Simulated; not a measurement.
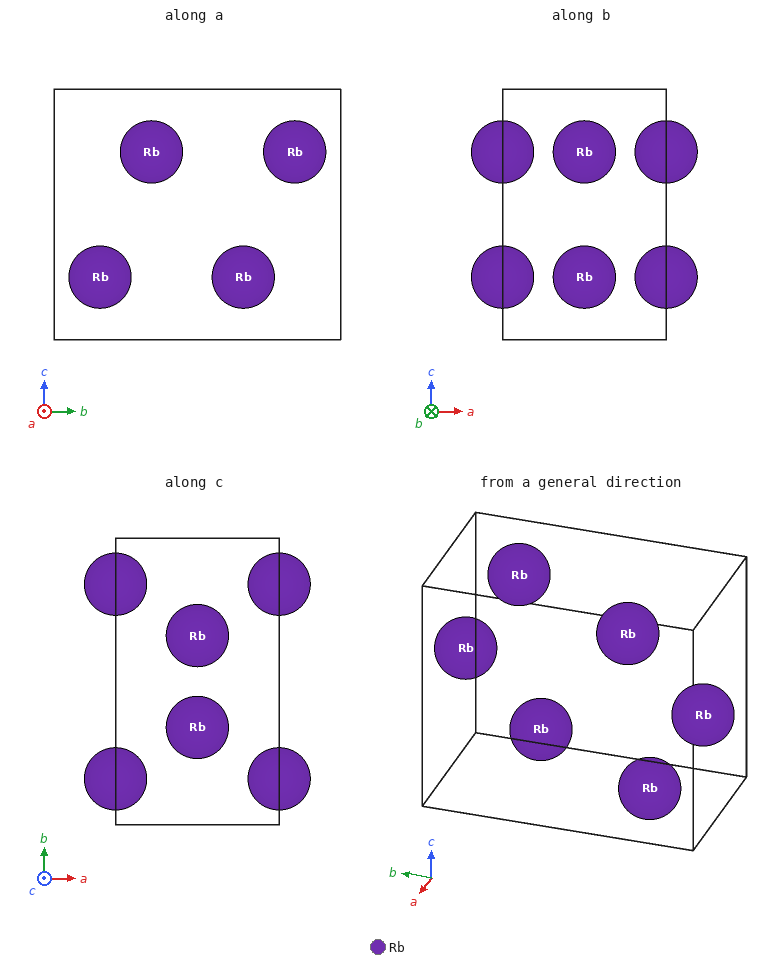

Spheres-only drawing of the structure, looking along the a axis, along the b axis, along the c axis and from a general direction. One conventional unit cell is framed, with atoms on its boundary repeated.

> How many atoms belong to the cell?

4 (rubidium), counting shared atoms by their share.

> Which of the Bravais lattices applies?

Base-centred orthorhombic.

> Give the space group.

Cmcm (No. 63), with Rb on 4c.

The structure was taken from a structure listed in the Materials Project. The cell was then strained or its atoms displaced on purpose. It was the input of a calculation with the program.

Time and hardware: the LDA single point behind this (2 atoms in its input) took 14 s of wall time on one thread (processor not recorded). The program was a development build.
